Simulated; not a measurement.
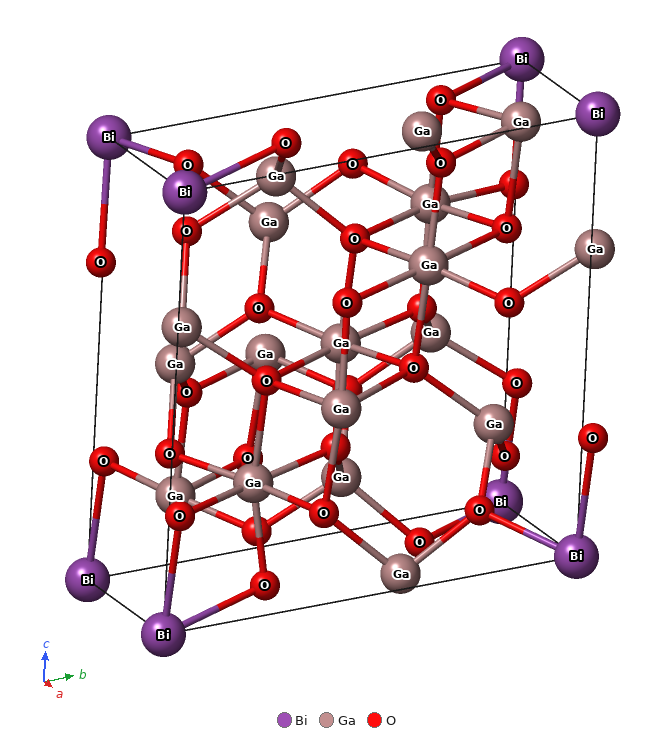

Shown here is a ball-and-stick view of the crystal, taken slightly off an axis. The simulation cell is drawn as a box.

Give a description of the structure.

- The material is Ga$_{15}$BiO$_{24}$.
- The atoms as placed leave only P1.
- One cell contains 15 Ga, 1 Bi, 24 O, 40 atoms in all.
- Each Bi atom is coordinated by six O.
- The bonds build a three-dimensional framework.

The structure was taken from a structure listed in the Materials Project, repeated into a supercell with a point defect put in. The atoms were relaxed in a fixed cell with DFT PBEsol, scalar-relativistic, plane waves, PAW.

The PBEsol relaxation behind this (40 atoms in its input) took 74 s of wall time on 8 threads of Arm Neoverse V2, with a peak memory of 2.1 GiB. The host was shared, so the time is rough. The program was a development build.
